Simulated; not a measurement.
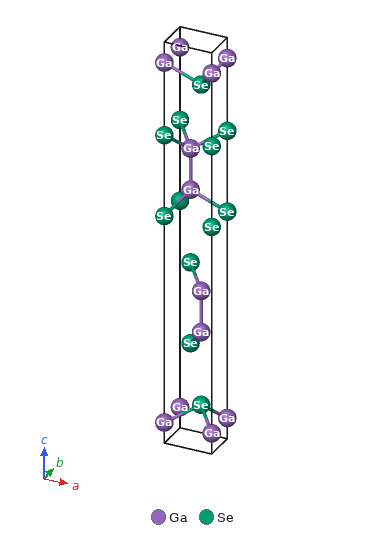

This ball-and-stick model is shown slightly off an axis. Thin lines show the conventional unit cell, with boundary atoms drawn in all their periodic places. Cell: a = 3.77 Å, b = 3.77 Å, c = 23.81 Å, α = 90.00°, β = 90.00°, γ = 120.00°.

The structure comes from a structure listed in the Materials Project. Earlier steps of the study may have refined or changed the cell and positions. An electronic-structure calculation with the program was run on it.

What structure is drawn here?

The formula is GaSe. Space group: R3m (No. 160). Lattice: rhombohedral (trigonal R). One cell contains 6 Ga, 6 Se, 12 atoms in all. Around each Ga lie three Se and one Ga in a distorted tetrahedral arrangement (about 2.5 Å to Se, 2.4 Å to Ga). About every Se there are three Ga in a trigonal pyramidal arrangement at about 2.5 Å. The contacts within bonding distance build GaSe layers parallel to (001).

The calculation used an electronic-structure code, DFT PBE+D3(BJ), scalar-relativistic, plane waves, PAW, with a 420 eV plane-wave basis, k-points about 0.16 Å⁻¹ apart, Gaussian smearing of 0.02 eV, no spin polarisation.

Is it conducting or gapped at this level?

A semiconductor at this level, with a gap of 0.81 eV, direct.

Give the Bader charge of each element.

Ga +0.67 e; Se -0.67 e.

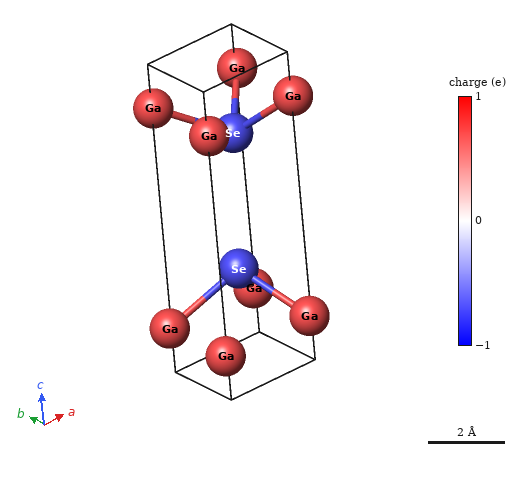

The atoms coloured by those charges. The run's cell of 4 atoms is drawn in a reduced setting, so axes and origin can differ from the first picture.

Do the forces and the stress vanish for this geometry?

Yes. All forces vanish to within 0.01 eV/Å. The pressure is 0.0 GPa, close to zero.

A run of the PBE+D3(BJ) single point behind this (4 atoms in its input) needed 4.8 min on one thread of Arm Neoverse V2, with a peak memory of 1.3 GiB. Command: `dft run input.yaml --threads 1 --pin off --max-ram 2560MiB --backend cpu --events-out ev --progress --plain --runs-dir out`. The host was shared with other jobs. The program was a development build.
